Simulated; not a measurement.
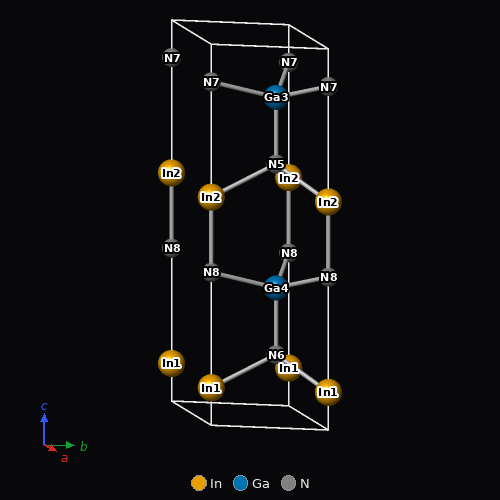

Two computed energy maps of cells of InGaN₂. The picture above is the structure of the first map.

Map 1

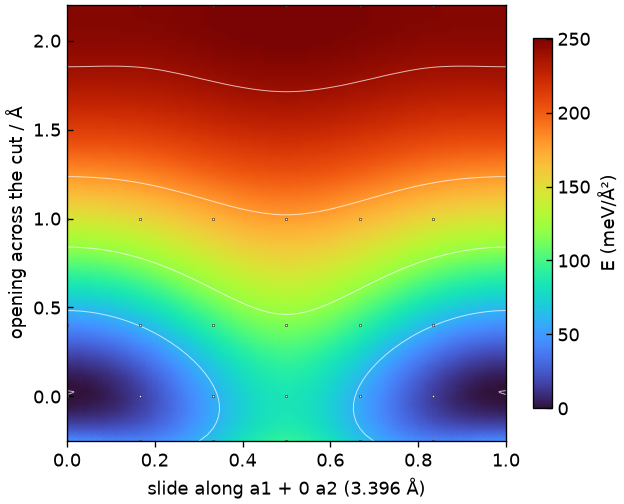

InGaN2 (P3m1, No. 156; 8 atoms in the cell). Rigid slide and opening across a plane, one cut a cell; the plane is (0 0 1) of the conventional cell, and the faces at the cut hold N and In. Coordinates scanned: (1) slide along a1 + 0 a2 (3.396 Å); (2) opening across the cut. Nothing is relaxed (rigid halves). The grid has 6 × 5 points; 20 points were computed and 10 follow by symmetry. Points are written as (first, second). All energies are given in meV/Å² relative to the lowest grid point. The band gap closes in part of the range. This map comes from an electronic-structure code, DFT PBE, scalar-relativistic, plane waves, PAW. Settings: cutoff 520 eV, k-mesh 11×11×3 in the order of the run's cell vectors, gaussian smearing 0.03 eV, no spin polarisation.

Drawn: a smooth colour map with a few white contour lines, dots at the grid points. Between grid points the surface is interpolated.

Map 2

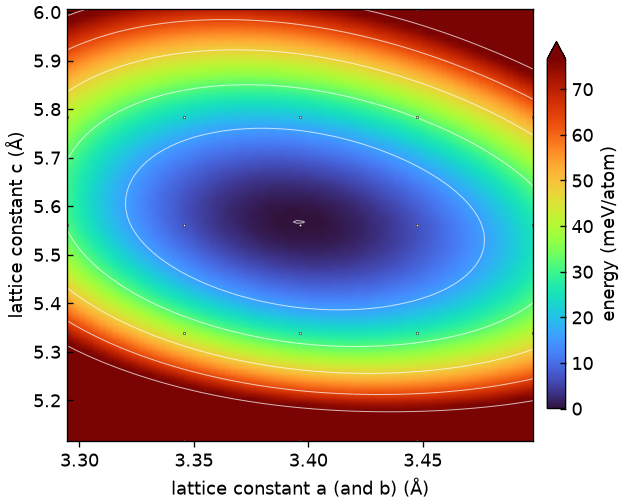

InGaN₂ (P3m1, No. 156; 4 atoms in the cell). The energy is mapped over the lattice constants a and c of the conventional cell. Coordinates scanned: (1) lattice constant a (and b); (2) lattice constant c. Nothing is relaxed (fractional coordinates fixed). The scan uses a 5 × 5 grid. Points are written as (first, second). All energies are given in meV/atom relative to the lowest grid point. The band gap closes in part of the range. The calculation used an electronic-structure code, DFT PBE, scalar-relativistic, plane waves, PAW. Settings: cutoff 520 eV, k-mesh 12×12×6 in the order of the run's cell vectors, gaussian smearing 0.03 eV, no spin polarisation.

The picture shows a smooth colour map with a few white contour lines, dots at the grid points, one colour for all values above the top of the scale. Between grid points the surface is interpolated.

### Summarise the maps one by one.

Map 1: The lowest grid point is at (0.000, 0.00 Å). It is the only kind of minimum in the scanned range. The highest grid point, (0.500, 2.20 Å), lies 251 meV/Å² above the lowest. On the interpolated surface the easiest way out of the lowest well to its copy in the next cell or period passes a barrier of about 84 meV/Å².
Map 2: The lowest grid point is at (3.396 Å, 5.561 Å). No other kind of well shows on this grid. The highest grid point, (3.295 Å, 5.116 Å), lies 182 meV/atom above the lowest. Round the minimum the valley is somewhat tilted: raising lattice constant a (and b) shifts the best value of lattice constant c downwards (coupling k₁₂/√(k₁₁k₂₂) about 0.2).

### Maps 1, 2 start from a relaxed reference structure. Do they show a way to lower its energy?

No. In each of them the reference is the lowest point, within the accuracy of the grid, so it is stable against the distortions scanned (other distortions weren't tried).

PAW datasets: the set soft_1.

Time and hardware: of two timed runs behind this (inputs of 4 to 8 atoms), the shorter took 15 min of wall time and the longer 44 min, on 1 to 2 threads of Arm Neoverse N1. Launch command of the longer: `dft run input.yaml --threads 2 --pin off --max-ram 4096MiB --backend cpu --events-out ev --progress --plain --runs-dir out`. The hosts were shared with other jobs. The program was a development build.
